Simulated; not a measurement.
# Two runs on InP

System: InP (2 atoms in the cell).
Method of the first run: DFT, PBE, plane waves, PAW, no spin polarisation.

The structure derives from an entry of the Crystallography Open Database. Text and figures count atoms from 1; the logs count them from 0 in places.

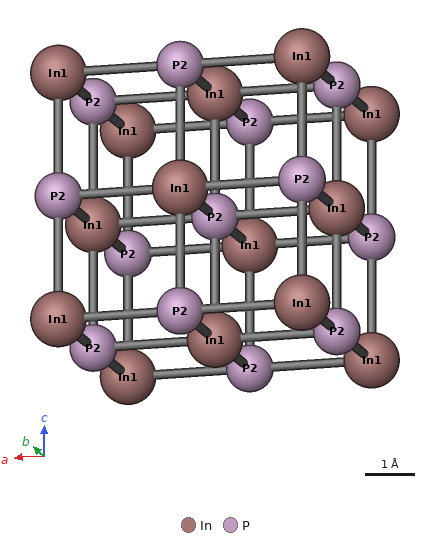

Fig. 1: The input geometry (ball-and-stick view of the cell 4 times as large as that of the calculation, set on its symmetry axes, seen at an oblique angle; atoms are numbered from 1 in the order of the input).

Input, the first run:
```yaml
crystal:
  lattice:
    - [0.0, 2.6350042687, 2.6350042687]
    - [2.6350042687, 0.0, 2.6350042687]
    - [2.6350042687, 2.6350042687, 0.0]
  atoms:
    - { symbol: In, position: [0.0, 0.0, 0.0] }
    - { symbol: P, position: [0.5, 0.5, 0.5] }
basis:
  ecutwfc: 420
kpoints:
  mp_grid: { grid: [14, 14, 14] }
hamiltonian:
  xc: pbe
scf:
  occupations: { method: tetrahedron }
output:
  forces: true
  eigenvalues: true
  stress: true
```

Launched with:
```bash
dft run input.yaml --threads 1 --pin off --max-ram 3072MiB --backend cpu --events-out ev --progress --plain --runs-dir out
```

Hardware: 1 thread of AMD EPYC (Zen 3), 64 GiB of memory available, shared host.

Output, shortened to warnings, some set-up lines, iterations and results (the first run):
```
Warning: output.forces, output.stress, relax.cell or npt_langevin: where a Kohn–Sham band that disperses or a degenerate level is filled in part under the method tetrahedron, the forces or the stress that this run publishes need not agree with its energy (scf.occupations.method in the input reference, under Limitations); prefer a smearing scheme for the forces or the stress
Basis set: ecut = 420 eV, 725 PW (Γ), exchange–correlation on 50×50×50 points (8 copies of the dense FFT grid, shifted against one another)
Symmetry: 48 space group operations
k-points: 104 of 2744
Initial density: superposition of atomic densities (neutral atoms: chi_scale 0, normalization atom), corrected by the library's trained network
[...]
SCF iter   1: F=—  HF=-6353.265984 eV  |F-HF|=—  |Δ(HF+E_count)|=         —  Δρ=1.98e-3  dr2=2.20e-3  ethr=1.77e-3  ⟨swp⟩=6.6  Hψ=9227  notcnv=0
SCF iter   2: F=—  HF=-6353.264334 eV  |F-HF|=—  |Δ(HF+E_count)|=   1.65e-3  Δρ=1.40e-3  dr2=7.95e-4  ethr=1.22e-5  ⟨swp⟩=2.4  Hψ=3571  notcnv=0
SCF iter   3: F=—  HF=-6353.264127 eV  |F-HF|=—  |Δ(HF+E_count)|=   2.06e-4  Δρ=6.59e-4  dr2=2.21e-4  ethr=4.42e-6  ⟨swp⟩=3.0  Hψ=2645  notcnv=0
SCF iter   4: F=—  HF=-6353.264040 eV  |F-HF|=—  |Δ(HF+E_count)|=   8.71e-5  Δρ=2.24e-4  dr2=1.38e-5  ethr=1.23e-6  ⟨swp⟩=3.8  Hψ=2867  notcnv=0
SCF iter   5: F=—  HF=-6353.264036 eV  |F-HF|=—  |Δ(HF+E_count)|=   4.06e-6  Δρ=3.68e-5  dr2=3.94e-7  ethr=7.67e-8  ⟨swp⟩=3.8  Hψ=2906  notcnv=0
SCF iter   6: F=-6353.264037 eV  HF=-6353.264037 eV  |F-HF|=7.81e-9  |Δ(HF+E_count)|=   8.53e-7  Δρ=9.60e-6  dr2=2.09e-8  ethr=5.56e-10  ⟨swp⟩=5.0  Hψ=4935  notcnv=0
SCF 1 converged in 6 iterations: F = -6353.264037 eV  dr2 = 2.09e-8
SCF converged after 6 iterations
Stability not checked: this state was not tested for a lower state beside it, because cold or Methfessel-Paxton smearing, or corrected tetrahedra, fill the levels in a way that the test cannot read (fill_not_monotonic; see scf.lower_state_search)
Free energy (F): -6353.264037 eV
Harris-Foulkes:  -6353.264037 eV  (|F-HF|=7.81e-9)
Internal energy: -6353.263960 eV  (E = F + TS)
E sigma→0 (E₀):  -6353.264037 eV
Entropy (-TS):   -0.000077 eV (-0.039 meV/atom)
Fermi energy:    11.480038 eV
--- Per-component energies (eV) ---
  E_band       = 21.641971
  E_kinetic    = 317.543123
  E_local      = -1097.866835  (includes V_loc(G=0)·N_el)
  E_nonlocal   = 402.473596
  E_hartree    = 437.230691
  E_xc         = -278.534562
  E_vxc        = -162.551872  (∫ρ·V_xc dr)
  E_paw        = -4725.394533  (= ΣΔE_a)
  E_vpaw       = -312.422769  (= ΣTr[D̂ρ^β])
  E_aug_tail   = 0.000028  (compensation charges beyond the density's cutoff)
  E_ewald      = -1408.715469
  E_smearing   = -0.000077  (= −TS)
  E_closure    = -0.000000  (closes the sum)
  Σ components = -6353.264037   (vs F -6353.264037, Δ=0.00e0)
--- Forces (eV/Å), atoms counted from 1 ---
  atom   1  In    -0.00000000     0.00000000    -0.00000000
  atom   2  P      0.00000000    -0.00000000     0.00000000
  max |Σ_I F_I| component: 7.89e-31 eV/Å
--- Stress (GPa, compression-positive) ---
       15.722456       0.000000       0.000000
        0.000000      15.722456       0.000000
        0.000000      -0.000000      15.722456
  P = ⅓ Tr σ = 15.7225 GPa (157.225 kbar)
```

The input of the second run differs as follows (lines with − go, lines with + come):
```diff
-    - [0.0, 2.6350042687, 2.6350042687]
-    - [2.6350042687, 0.0, 2.6350042687]
-    - [2.6350042687, 2.6350042687, 0.0]
+    - [0.0, 2.7719816234, 2.7719816234]
+    - [2.7719816234, 0.0, 2.7719816234]
+    - [2.7719816234, 2.7719816234, 0.0]
-  occupations: { method: tetrahedron }
+  occupations: { method: fermi_dirac, width: 0.15 }
+  initial_density: { chi_scale: 0.1 }
```

What does this change do to the results?

With the same functional and potentials, the second run lies 127.9 meV per atom lower (other lines of the input change too). The pressure goes from 15.72 to 0.00 GPa. The volume per atom goes from 18.30 to 21.30 Å³. The SCF takes 7 iterations against 6. The plane waves at Γ go from 725 to 869. The two runs start from different initial densities, which also moves the count.

Output, shortened to warnings, some set-up lines, iterations and results (the second run):
```
Basis set: ecut = 420 eV, 869 PW (Γ), exchange–correlation on 54×54×54 points (8 copies of the dense FFT grid, shifted against one another)
Symmetry: 48 space group operations
k-points: 104 of 2744
Initial density: superposition of atomic densities (chi_scale 0.1, normalization cell, long waves kept (reshape's long-wave potential 0.00 eV rms))
[...]
SCF iter   1: F=—  HF=-6353.678585 eV  |F-HF|=—  |Δ(HF+E_count)|=         —  Δρ=2.83e-2  dr2=4.95e-1  ethr=3.10e-3  ⟨swp⟩=5.5  Hψ=8091  notcnv=0
SCF iter   2: F=—  HF=-6353.577358 eV  |F-HF|=—  |Δ(HF+E_count)|=   1.01e-1  Δρ=1.66e-2  dr2=1.36e-1  ethr=2.75e-3  ⟨swp⟩=2.0  Hψ=2550  notcnv=0
SCF iter   3: F=—  HF=-6353.554179 eV  |F-HF|=—  |Δ(HF+E_count)|=   2.32e-2  Δρ=3.22e-3  dr2=3.82e-3  ethr=7.53e-4  ⟨swp⟩=2.1  Hψ=1999  notcnv=0
SCF iter   4: F=—  HF=-6353.555232 eV  |F-HF|=—  |Δ(HF+E_count)|=   1.05e-3  Δρ=5.31e-4  dr2=9.47e-5  ethr=2.12e-5  ⟨swp⟩=2.2  Hψ=1845  notcnv=0
SCF iter   5: F=—  HF=-6353.555355 eV  |F-HF|=—  |Δ(HF+E_count)|=   1.24e-4  Δρ=1.13e-4  dr2=7.38e-6  ethr=5.26e-7  ⟨swp⟩=2.4  Hψ=2018  notcnv=0
SCF iter   6: F=—  HF=-6353.555363 eV  |F-HF|=—  |Δ(HF+E_count)|=   7.81e-6  Δρ=3.81e-5  dr2=5.20e-7  ethr=4.10e-8  ⟨swp⟩=2.7  Hψ=2335  notcnv=0
SCF iter   7: F=-6353.555363 eV  HF=-6353.555363 eV  |F-HF|=4.71e-9  |Δ(HF+E_count)|=   2.71e-7  Δρ=7.26e-6  dr2=2.16e-8  ethr=5.56e-10  ⟨swp⟩=7.6  Hψ=7130  notcnv=0
SCF 1 converged in 7 iterations: F = -6353.555363 eV  dr2 = 2.16e-8
SCF converged after 7 iterations
Free energy (F): -6353.555363 eV
Harris-Foulkes:  -6353.555363 eV  (|F-HF|=4.71e-9)
Internal energy: -6353.484488 eV  (E = F + TS)
E sigma→0 (E₀):  -6353.519926 eV
Entropy (-TS):   -0.070875 eV (-35.438 meV/atom)
Fermi energy:    9.171433 eV
--- Per-component energies (eV) ---
  E_band       = -14.238455
  E_kinetic    = 311.769064
  E_local      = -1196.957447  (includes V_loc(G=0)·N_el)
  E_nonlocal   = 401.554153
  E_hartree    = 470.178025
  E_xc         = -276.107898
  E_vxc        = -159.269043  (∫ρ·V_xc dr)
  E_paw        = -4724.816561  (= ΣΔE_a)
  E_vpaw       = -311.686859  (= ΣTr[D̂ρ^β])
  E_aug_tail   = 0.000029  (compensation charges beyond the density's cutoff)
  E_ewald      = -1339.103853
  E_smearing   = -0.070875  (= −TS)
  E_closure    = 0.000000  (closes the sum)
  Σ components = -6353.555363   (vs F -6353.555363, Δ=0.00e0)
--- Forces (eV/Å), atoms counted from 1 ---
  atom   1  In    -0.00000000     0.00000000     0.00000000
  atom   2  P      0.00000000    -0.00000000     0.00000000
  max |Σ_I F_I| component: 1.36e-30 eV/Å
--- Stress (GPa, compression-positive) ---
       -0.000349      -0.000000       0.000000
        0.000000      -0.000349       0.000000
        0.000000      -0.000000      -0.000349
  P = ⅓ Tr σ = -0.0003 GPa (-0.003 kbar)
```

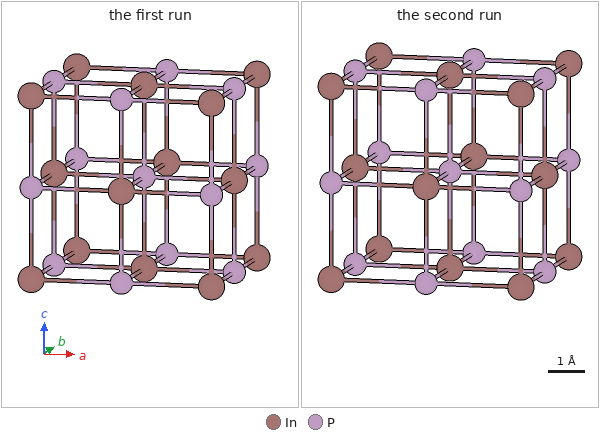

Fig. 2: The two input geometries at one scale (ball-and-stick view of the cell 4 times as large as that of the calculation, set on its symmetry axes, seen slightly off an axis). No atom moves by more than 0.005 Å relative to the cell. Cell: a = b = c 5.270 → 5.544 Å (+5.2 %). Volume +16.4 %. Among the contacts that change: In–P 2.635 → 2.772 Å.

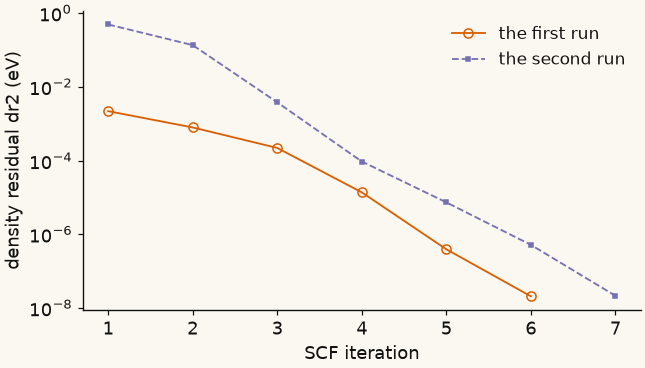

Fig. 3: Convergence of the two runs: density residual dr2 against the SCF iteration. The first run takes 6 iterations in all, and the second run takes 7.

The two runs side by side:

| quantity | the first run | the second run |
| --- | --- | --- |
| outcome | converged | converged |
| free energy per atom (eV) | −3176.6320 | −3176.7777 |
| energy per atom, smearing taken to zero (eV) | −3176.6320 | −3176.7600 |
| gap on the mesh (eV) | 0.00 | 0.00 |
| pressure (GPa) | 15.72 | 0.00 |
| volume per atom (Å³) | 18.30 | 21.30 |
| largest force (eV/Å) | 0.000 | 0.000 |
| SCF iterations | 6 | 7 |
| irreducible k-points | 104 | 104 |
| plane waves at Γ | 725 | 869 |
| wall time (shared host) | 6.2 s | 8 s |

For both runs: Results are sensitive to the k-point mesh. For the first run: Warnings: forces and stress from tetrahedron occupations may miss the slope of the energy. The cell is under a pressure of 15.7 GPa at this level, so it is not at its volume of zero pressure.
